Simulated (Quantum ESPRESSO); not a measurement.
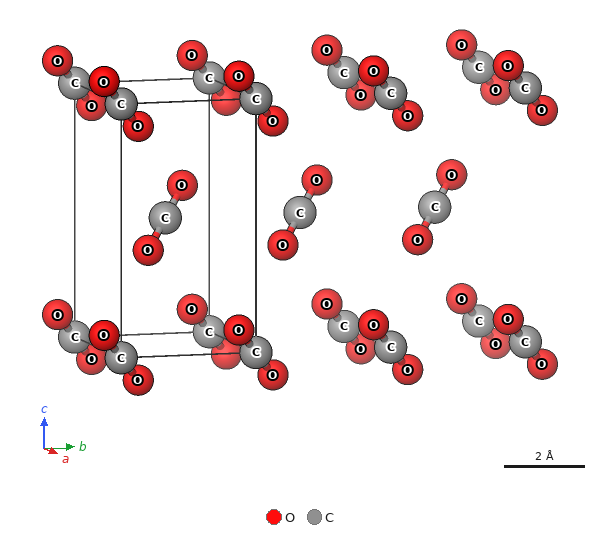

*The structure (ball-and-stick view of the cell of the calculation, repeated 1 × 3 × 1, seen slightly off an axis). An atom can appear more than once, as a periodic image.*

**Run report: CO2, single-point calculation (part 1 of 2)**

System: CO2 (Cmce, 6 atoms in the cell).
Method: Kohn-Sham DFT of a periodic cell, LDA, GBRV 1.5 LDA, no spin polarisation (Quantum ESPRESSO 7.5).

The structure derives from a Materials Project entry. The volume is scaled by 0.94.

**Input file**
```
&CONTROL
  calculation = 'scf'
  prefix = 'pwscf'
  outdir = './tmp'
  pseudo_dir = './pseudo'
  tstress = .true.
  disk_io = 'nowf'
/
&SYSTEM
  ibrav = 0
  nat = 6
  ntyp = 2
  ecutwfc = 45
  ecutrho = 360
  nbnd = 24
  occupations = 'smearing'
  smearing = 'fd'
  degauss = 0.00367493
/
&ELECTRONS
  conv_thr = 1.2d-09
  electron_maxstep = 120
  mixing_beta = 0.5
/
ATOMIC_SPECIES
O     15.9990 o_lda_v1.2.uspp.F.UPF
C     12.0110 c_lda_v1.2.uspp.F.UPF
CELL_PARAMETERS angstrom
   2.5821020247   -2.3386424426    0.0000000000
   2.5821020247    2.3386424426    0.0000000000
   0.0000000000    0.0000000000    6.4527050375
ATOMIC_POSITIONS crystal
O      0.3065085700    0.6934914300    0.6081566100
O      0.6934914300    0.3065085700    0.3918433900
O      0.1934914300    0.8065085700    0.1081566100
O      0.8065085700    0.1934914300    0.8918433900
C      0.5000000000    0.5000000000    0.5000000000
C      0.0000000000    0.0000000000    0.0000000000
K_POINTS automatic
8 8 4 0 0 0
```

Machine: 2 threads of Arm Neoverse V2, 24 GiB of memory available, shared host.

Launch command:
```bash
OMP_NUM_THREADS=1 mpirun -n 2 pw.x -nk 2 -in pw.in > pw.out
```

**The program's output**
```
This program is part of the open-source Quantum ESPRESSO suite
     for quantum simulation of materials; please cite
         "P. Giannozzi et al., J. Phys.:Condens. Matter 21 395502 (2009);
         "P. Giannozzi et al., J. Phys.:Condens. Matter 29 465901 (2017);
         "P. Giannozzi et al., J. Chem. Phys. 152 154105 (2020);
          URL
     in publications or presentations arising from this work. More details at

     Message from routine setup:
     using ibrav=0 with symmetry is DISCOURAGED, use correct ibrav instead

     K-points division:     npool     =       2
     Subspace diagonalization in iterative solution of the eigenvalue problem:
     a serial algorithm will be used

     G-vector sticks info
     --------------------
     sticks:   dense  smooth     PW     G-vecs:    dense   smooth      PW
     Sum        1227     615    189                60651    21411    3613

     Using Slab Decomposition

     bravais-lattice index     =            0
     lattice parameter (alat)  =       6.5833  a.u.
     unit-cell volume          =     525.9030 (a.u.)^3
     number of atoms/cell      =            6
     number of atomic types    =            2
     number of electrons       =        32.00
     number of Kohn-Sham states=           24
     kinetic-energy cutoff     =      45.0000  Ry
     charge density cutoff     =     360.0000  Ry
     scf convergence threshold =      1.2E-09
     mixing beta               =       0.5000
     number of iterations used =            8  plain     mixing
     Exchange-correlation= SLA  PZ   NOGX NOGC
                           (   1   1   0   0   0   0   0)

     celldm(1)=   6.583329  celldm(2)=   0.000000  celldm(3)=   0.000000
     celldm(4)=   0.000000  celldm(5)=   0.000000  celldm(6)=   0.000000

     crystal axes: (cart. coord. in units of alat)
               a(1) = (   0.741185  -0.671301   0.000000 )
               a(2) = (   0.741185   0.671301   0.000000 )
               a(3) = (   0.000000   0.000000   1.852231 )

     reciprocal axes: (cart. coord. in units 2 pi/alat)
               b(1) = (  0.674595 -0.744823  0.000000 )
               b(2) = (  0.674595  0.744823 -0.000000 )
               b(3) = ( -0.000000  0.000000  0.539890 )

     PseudoPot. # 1 for O  read from file:
     o_lda_v1.2.uspp.F.UPF
     Pseudo is Ultrasoft + core correction, Zval =  6.0
     Generated by new atomic code, or converted to UPF format
     Using radial grid of  737 points,  5 beta functions with:
                l(1) =   0
                l(2) =   0
                l(3) =   1
                l(4) =   1
                l(5) =   2
     Q(r) pseudized with  8 coefficients,  rinner =    0.900   0.900   0.900
                                                       0.900   0.900

     PseudoPot. # 2 for C  read from file:
     c_lda_v1.2.uspp.F.UPF
     Pseudo is Ultrasoft + core correction, Zval =  4.0
     Generated by new atomic code, or converted to UPF format
     Using radial grid of  721 points,  4 beta functions with:
                l(1) =   0
                l(2) =   0
                l(3) =   1
                l(4) =   1
     Q(r) pseudized with  8 coefficients,  rinner =    1.100   1.100   1.100

     atomic species   valence    mass     pseudopotential
     O                 6.00    15.99900     O ( 1.00)
     C                 4.00    12.01100     C ( 1.00)

      8 Sym. Ops., with inversion, found ( 4 have fractional translation)

   Cartesian axes

     site n.     atom                  positions (alat units)
         1        O      tau(   1) = (   0.7411851   0.2597819   1.1264464  )
         2        O      tau(   2) = (   0.7411851  -0.2597819   0.7257844  )
         3        O      tau(   3) = (   0.7411851   0.4115188   0.2003310  )
         4        O      tau(   4) = (   0.7411851  -0.4115188   1.6518998  )
         5        C      tau(   5) = (   0.7411851   0.0000000   0.9261154  )
         6        C      tau(   6) = (   0.0000000   0.0000000   0.0000000  )

     number of k points=    63  Fermi-Dirac smearing, width (Ry)=  0.0037
                       cart. coord. in units 2pi/alat
        k(    1) = (   0.0000000   0.0000000   0.0000000), wk =   0.0078125
        k(    2) = (   0.0000000   0.0000000   0.1349724), wk =   0.0156250
        k(    3) = (   0.0000000   0.0000000  -0.2699448), wk =   0.0078125
        k(    4) = (   0.0843244   0.0931028   0.0000000), wk =   0.0312500
        k(    5) = (   0.0843244   0.0931028   0.1349724), wk =   0.0625000
        k(    6) = (   0.0843244   0.0931028  -0.2699448), wk =   0.0312500
        k(    7) = (   0.1686488   0.1862057   0.0000000), wk =   0.0312500
        k(    8) = (   0.1686488   0.1862057   0.1349724), wk =   0.0625000
        k(    9) = (   0.1686488   0.1862057  -0.2699448), wk =   0.0312500
        k(   10) = (   0.2529732   0.2793085   0.0000000), wk =   0.0312500
        k(   11) = (   0.2529732   0.2793085   0.1349724), wk =   0.0625000
        k(   12) = (   0.2529732   0.2793085  -0.2699448), wk =   0.0312500
        k(   13) = (  -0.3372977  -0.3724113   0.0000000), wk =   0.0156250
        k(   14) = (  -0.3372977  -0.3724113   0.1349724), wk =   0.0312500
        k(   15) = (  -0.3372977  -0.3724113  -0.2699448), wk =   0.0156250
        k(   16) = (   0.1686488   0.0000000   0.0000000), wk =   0.0156250
        k(   17) = (   0.1686488   0.0000000   0.1349724), wk =   0.0312500
        k(   18) = (   0.1686488   0.0000000  -0.2699448), wk =   0.0156250
        k(   19) = (   0.2529732   0.0931028   0.0000000), wk =   0.0312500
        k(   20) = (   0.2529732   0.0931028   0.1349724), wk =   0.0625000
        k(   21) = (   0.2529732   0.0931028  -0.2699448), wk =   0.0312500
        k(   22) = (   0.3372977   0.1862057   0.0000000), wk =   0.0312500
        k(   23) = (   0.3372977   0.1862057   0.1349724), wk =   0.0625000
        k(   24) = (   0.3372977   0.1862057  -0.2699448), wk =   0.0312500
        k(   25) = (  -0.2529732  -0.4655142   0.0000000), wk =   0.0312500
        k(   26) = (  -0.2529732  -0.4655142   0.1349724), wk =   0.0625000
        k(   27) = (  -0.2529732  -0.4655142  -0.2699448), wk =   0.0312500
        k(   28) = (  -0.1686488  -0.3724113   0.0000000), wk =   0.0312500
        k(   29) = (  -0.1686488  -0.3724113   0.1349724), wk =   0.0625000
        k(   30) = (  -0.1686488  -0.3724113  -0.2699448), wk =   0.0312500
        k(   31) = (  -0.0843244  -0.2793085   0.0000000), wk =   0.0312500
        k(   32) = (  -0.0843244  -0.2793085   0.1349724), wk =   0.0625000
        k(   33) = (  -0.0843244  -0.2793085  -0.2699448), wk =   0.0312500
        k(   34) = (   0.0000000  -0.1862057   0.0000000), wk =   0.0156250
        k(   35) = (   0.0000000  -0.1862057   0.1349724), wk =   0.0312500
        k(   36) = (   0.0000000  -0.1862057  -0.2699448), wk =   0.0156250
        k(   37) = (   0.3372977   0.0000000   0.0000000), wk =   0.0156250
        k(   38) = (   0.3372977   0.0000000   0.1349724), wk =   0.0312500
        k(   39) = (   0.3372977   0.0000000  -0.2699448), wk =   0.0156250
        k(   40) = (   0.4216221   0.0931028   0.0000000), wk =   0.0312500
        k(   41) = (   0.4216221   0.0931028   0.1349724), wk =   0.0625000
        k(   42) = (   0.4216221   0.0931028  -0.2699448), wk =   0.0312500
        k(   43) = (  -0.1686488  -0.5586170   0.0000000), wk =   0.0312500
        k(   44) = (  -0.1686488  -0.5586170   0.1349724), wk =   0.0625000
        k(   45) = (  -0.1686488  -0.5586170  -0.2699448), wk =   0.0312500
        k(   46) = (  -0.0843244  -0.4655142   0.0000000), wk =   0.0312500
        k(   47) = (  -0.0843244  -0.4655142   0.1349724), wk =   0.0625000
        k(   48) = (  -0.0843244  -0.4655142  -0.2699448), wk =   0.0312500
        k(   49) = (   0.0000000  -0.3724113   0.0000000), wk =   0.0156250
        k(   50) = (   0.0000000  -0.3724113   0.1349724), wk =   0.0312500
        k(   51) = (   0.0000000  -0.3724113  -0.2699448), wk =   0.0156250
        k(   52) = (   0.5059465   0.0000000   0.0000000), wk =   0.0156250
        k(   53) = (   0.5059465   0.0000000   0.1349724), wk =   0.0312500
        k(   54) = (   0.5059465   0.0000000  -0.2699448), wk =   0.0156250
        k(   55) = (  -0.0843244  -0.6517198   0.0000000), wk =   0.0312500
        k(   56) = (  -0.0843244  -0.6517198   0.1349724), wk =   0.0625000
        k(   57) = (  -0.0843244  -0.6517198  -0.2699448), wk =   0.0312500
        k(   58) = (  -0.0000000  -0.5586170   0.0000000), wk =   0.0156250
        k(   59) = (  -0.0000000  -0.5586170   0.1349724), wk =   0.0312500
        k(   60) = (  -0.0000000  -0.5586170  -0.2699448), wk =   0.0156250
        k(   61) = (  -0.6745953   0.0000000   0.0000000), wk =   0.0078125
        k(   62) = (  -0.6745953   0.0000000   0.1349724), wk =   0.0156250
        k(   63) = (  -0.6745953   0.0000000  -0.2699448), wk =   0.0078125

     Dense  grid:    60651 G-vectors     FFT dimensions: (  40,  40,  80)

     Smooth grid:    21411 G-vectors     FFT dimensions: (  30,  30,  54)

     Check: negative core charge=   -0.000002

     Initial potential from superposition of free atoms

     starting charge      31.9999, renormalised to      32.0000
     Starting wfcs are   24 randomized atomic wfcs

     Self-consistent Calculation

     iteration #  1     ecut=    45.00 Ry     beta= 0.50
     Davidson diagonalization with overlap
     ethr =  1.00E-02,  avg # of iterations =  4.7

     total energy              =    -151.93195925 Ry
     estimated scf accuracy    <       0.78412662 Ry

     iteration #  2     ecut=    45.00 Ry     beta= 0.50
     Davidson diagonalization with overlap
     ethr =  2.45E-03,  avg # of iterations =  2.0

     total energy              =    -152.09790889 Ry
     estimated scf accuracy    <       0.18267239 Ry

     iteration #  3     ecut=    45.00 Ry     beta= 0.50
     Davidson diagonalization with overlap
     ethr =  5.71E-04,  avg # of iterations =  2.3

     total energy              =    -152.12820452 Ry
     estimated scf accuracy    <       0.01121399 Ry

     iteration #  4     ecut=    45.00 Ry     beta= 0.50
     Davidson diagonalization with overlap
     ethr =  3.50E-05,  avg # of iterations =  6.4

     total energy              =    -152.12886725 Ry
     estimated scf accuracy    <       0.00095615 Ry

     iteration #  5     ecut=    45.00 Ry     beta= 0.50
     Davidson diagonalization with overlap
     ethr =  2.99E-06,  avg # of iterations =  3.5

     total energy              =    -152.12898014 Ry
     estimated scf accuracy    <       0.00002220 Ry

     iteration #  6     ecut=    45.00 Ry     beta= 0.50
     Davidson diagonalization with overlap
     ethr =  6.94E-08,  avg # of iterations =  2.0

     total energy              =    -152.12898648 Ry
     estimated scf accuracy    <       0.00000068 Ry

     iteration #  7     ecut=    45.00 Ry     beta= 0.50
     Davidson diagonalization with overlap
     ethr =  2.12E-09,  avg # of iterations =  2.0

     total energy              =    -152.12898656 Ry
     estimated scf accuracy    <       0.00000007 Ry

     iteration #  8     ecut=    45.00 Ry     beta= 0.50
     Davidson diagonalization with overlap
     ethr =  2.19E-10,  avg # of iterations =  2.0

     total energy              =    -152.12898657 Ry
     estimated scf accuracy    <          2.4E-09 Ry

     iteration #  9     ecut=    45.00 Ry     beta= 0.50
     Davidson diagonalization with overlap
     ethr =  7.48E-12,  avg # of iterations =  2.0

     End of self-consistent calculation

          k = 0.0000 0.0000 0.0000 (  2661 PWs)   bands (ev):

   -22.1655 -21.9590 -20.9717 -20.8752  -6.6760  -6.4764  -6.3147  -5.5143
    -5.0888  -4.9788  -4.9262  -4.8992  -2.4109  -2.3660  -1.9968  -1.9404
     5.3196   5.9568   6.5895   6.7603   7.7897   8.3352  11.6758  14.3399

          k = 0.0000 0.0000 0.1350 (  2662 PWs)   bands (ev):

   -22.1381 -21.9927 -20.9542 -20.8866  -6.7340  -6.5687  -6.0678  -5.4125
    -5.0987  -5.0739  -4.9962  -4.9621  -2.3512  -2.2977  -2.0588  -1.9923
     5.6005   6.0659   6.6316   6.7911   7.4760   7.7513  12.5775  14.6290

          k = 0.0000 0.0000-0.2699 (  2674 PWs)   bands (ev):

   -22.0685 -22.0685 -20.9174 -20.9174  -6.7051  -6.7051  -5.6083  -5.6083
    -5.1264  -5.1264  -5.0364  -5.0364  -2.2062  -2.2062  -2.1375  -2.1375
     6.3392   6.3392   6.4085   6.4085   7.2510   7.2510  14.2170  14.2170

          k = 0.0843 0.0931 0.0000 (  2669 PWs)   bands (ev):

   -22.1387 -21.9456 -20.9757 -20.8887  -6.7916  -6.3322  -6.3232  -5.6386
    -5.1874  -5.1227  -4.9558  -4.9447  -2.3743  -2.2114  -1.9726  -1.8816
     5.5791   6.0867   6.5759   6.8576   7.7405   8.5554  11.6601  13.8408

          k = 0.0843 0.0931 0.1350 (  2666 PWs)   bands (ev):

   -22.1129 -21.9768 -20.9601 -20.8991  -6.7935  -6.5192  -6.0724  -5.5113
    -5.2315  -5.1437  -5.0963  -4.9582  -2.3220  -2.1688  -2.0230  -1.9182
     5.8302   6.1889   6.7344   6.7565   7.5322   7.9216  12.5519  14.0924

          k = 0.0843 0.0931-0.2699 (  2678 PWs)   bands (ev):

   -22.0475 -22.0475 -20.9270 -20.9270  -6.7091  -6.7091  -5.6673  -5.6673
    -5.2286  -5.2286  -5.0727  -5.0727  -2.1961  -2.1961  -2.0164  -2.0164
     6.3858   6.3858   6.6223   6.6223   7.3177   7.3177  14.1146  14.1146

          k = 0.1686 0.1862 0.0000 (  2664 PWs)   bands (ev):

   -22.0680 -21.9152 -20.9862 -20.9242  -6.9183  -6.3964  -6.0944  -6.0068
    -5.4608  -5.2437  -5.0423  -5.0032  -2.3033  -1.9687  -1.9140  -1.7491
     6.2753   6.2976   6.7640   6.9798   7.7053   9.0390  11.6964  12.9801

          k = 0.1686 0.1862 0.1350 (  2674 PWs)   bands (ev):

   -22.0471 -21.9392 -20.9756 -20.9320  -6.8737  -6.4585  -6.2003  -5.7624
    -5.5320  -5.2295  -5.1544  -4.9626  -2.2759  -2.0568  -1.8546  -1.7564
     6.3450   6.5085   6.8711   6.9230   7.5858   8.4306  12.5021  13.1742

          k = 0.1686 0.1862-0.2699 (  2676 PWs)   bands (ev):

   -21.9946 -21.9946 -20.9524 -20.9524  -6.7153  -6.7153  -5.9266  -5.9266
    -5.3999  -5.3999  -5.0488  -5.0488  -2.1844  -2.1844  -1.7916  -1.7916
     6.5920   6.5920   6.9547   6.9547   7.6452   7.6452  13.5118  13.5118

          k = 0.2530 0.2793 0.0000 (  2674 PWs)   bands (ev):

   -21.9806 -21.8946 -20.9967 -20.9663  -6.9609  -6.6182  -6.2101  -6.0154
    -5.6119  -5.2547  -5.1604  -5.0728  -2.2035  -2.0092  -1.7032  -1.6514
     6.3426   6.6725   7.2464   7.5423   7.7682   9.3136  11.9326  12.3219

          k = 0.2530 0.2793 0.1350 (  2670 PWs)   bands (ev):

   -21.9681 -21.9073 -20.9924 -20.9708  -6.8943  -6.5348  -6.3969  -6.0408
    -5.5667  -5.3254  -5.1286  -5.0010  -2.2122  -2.0797  -1.6673  -1.6375
     6.4214   6.6833   7.3020   7.6347   7.7288   8.8871  12.0392  12.7645

          k = 0.2530 0.2793-0.2699 (  2664 PWs)   bands (ev):

   -21.9378 -21.9378 -20.9817 -20.9817  -6.7024  -6.7024  -6.2678  -6.2678
    -5.4490  -5.4490  -5.0170  -5.0170  -2.1809  -2.1809  -1.6320  -1.6320
     6.5930   6.5930   7.4622   7.4622   8.1845   8.1845  12.3566  12.3566

          k =-0.3373-0.3724 0.0000 (  2660 PWs)   bands (ev):

   -21.9141 -21.9141 -20.9936 -20.9936  -6.8658  -6.8658  -6.1587  -6.1587
    -5.4278  -5.4278  -5.1396  -5.1396  -2.0958  -2.0958  -1.6248  -1.6248
     6.4798   6.4798   7.6253   7.6253   8.7030   8.7030  12.3685  12.3685

          k =-0.3373-0.3724 0.1350 (  2666 PWs)   bands (ev):
```
